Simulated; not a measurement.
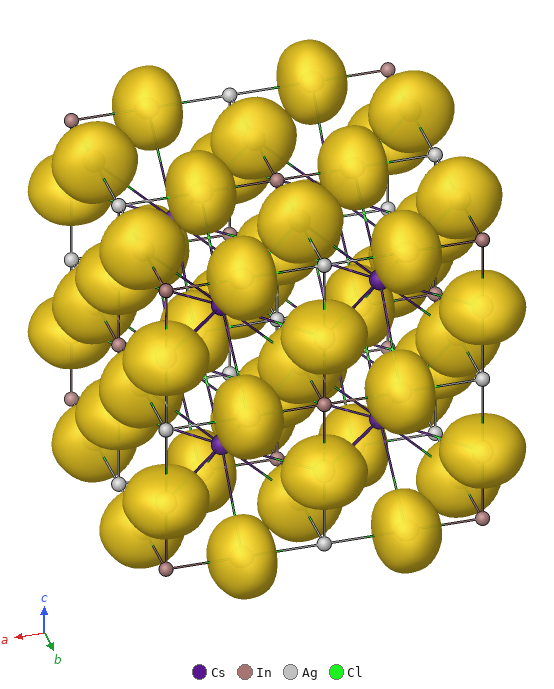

Figure 1: Cs₂InAgCl₆. Isosurface of the ELF at 0.65 (yellow), seen at an oblique angle. Core shells and regions of very low density are left out. Sticks mark near contacts.

Space group Fm-3m.

Level of theory: DFT r2SCAN, scalar-relativistic, plane waves, PAW.

Core electrons are frozen (PAW), and the valence fields are smoothed inside the atomic spheres.

```cif
data_structure
_symmetry_space_group_name_H-M 'P 1'
_symmetry_Int_Tables_number 1
_cell_length_a 10.5176
_cell_length_b 10.5176
_cell_length_c 10.5176
_cell_angle_alpha 90.000
_cell_angle_beta 90.000
_cell_angle_gamma 90.000
_cell_volume 1163.47
loop_
_atom_site_label
_atom_site_type_symbol
_atom_site_fract_x
_atom_site_fract_y
_atom_site_fract_z
_atom_site_occupancy
Cs1 Cs 0.25000 0.25000 0.25000 1
Cs2 Cs 0.75000 0.75000 0.25000 1
Cs3 Cs 0.75000 0.25000 0.75000 1
Cs4 Cs 0.25000 0.75000 0.75000 1
Cs5 Cs 0.75000 0.25000 0.25000 1
Cs6 Cs 0.25000 0.75000 0.25000 1
Cs7 Cs 0.25000 0.25000 0.75000 1
Cs8 Cs 0.75000 0.75000 0.75000 1
In1 In 0.00000 0.00000 0.00000 1
In2 In 0.50000 0.50000 0.00000 1
In3 In 0.50000 0.00000 0.50000 1
In4 In 0.00000 0.50000 0.50000 1
Ag1 Ag 0.50000 0.00000 0.00000 1
Ag2 Ag 0.00000 0.50000 0.00000 1
Ag3 Ag 0.00000 0.00000 0.50000 1
Ag4 Ag 0.50000 0.50000 0.50000 1
Cl1 Cl 0.24134 0.00000 0.00000 1
Cl2 Cl 0.74134 0.50000 0.00000 1
Cl3 Cl 0.74134 0.00000 0.50000 1
Cl4 Cl 0.24134 0.50000 0.50000 1
Cl5 Cl 0.00000 0.24134 0.00000 1
Cl6 Cl 0.50000 0.74134 0.00000 1
Cl7 Cl 0.50000 0.24134 0.50000 1
Cl8 Cl 0.00000 0.74134 0.50000 1
Cl9 Cl 0.75866 0.00000 0.00000 1
Cl10 Cl 0.25866 0.50000 0.00000 1
Cl11 Cl 0.25866 0.00000 0.50000 1
Cl12 Cl 0.75866 0.50000 0.50000 1
Cl13 Cl 0.50000 0.25866 0.00000 1
Cl14 Cl 0.00000 0.75866 0.00000 1
Cl15 Cl 0.00000 0.25866 0.50000 1
Cl16 Cl 0.50000 0.75866 0.50000 1
Cl17 Cl 0.00000 0.00000 0.24134 1
Cl18 Cl 0.50000 0.50000 0.24134 1
Cl19 Cl 0.50000 0.00000 0.74134 1
Cl20 Cl 0.00000 0.50000 0.74134 1
Cl21 Cl 0.50000 0.00000 0.25866 1
Cl22 Cl 0.00000 0.50000 0.25866 1
Cl23 Cl 0.00000 0.00000 0.75866 1
Cl24 Cl 0.50000 0.50000 0.75866 1
```

Q: Identify the bonds, lone pairs and shells in this picture.

A: The surface consists of 24 regions wrapped around Cl (the valence shell of each), counted in one cell of 40 atoms. Any copies at cell faces, edges or corners count once. Along the contacts the grid gives the following. In–Cl (2.54 Å): the ELF peaks at about 0.85 in the valence shell of Cl, 0.8 Å from its nucleus, and is about 0.35 at the midpoint. Ag–Cl (2.72 Å): the ELF peaks at about 0.85 in the valence shell of Cl, 0.7 Å from its nucleus, and drops to about 0.10 between the two atoms; no shared electron pair shows on this line.

The r2SCAN cell relaxation behind this (10 atoms in its input) needed 49 s on 4 threads of Arm Neoverse V2, with a peak memory of 1.8 GiB. Command: `dft run input.yaml --threads 4 --pin off --max-ram 10240MiB --backend cpu --events-out ev --progress --plain --runs-dir out`. The host was shared, so the time is rough. The program was a development build.
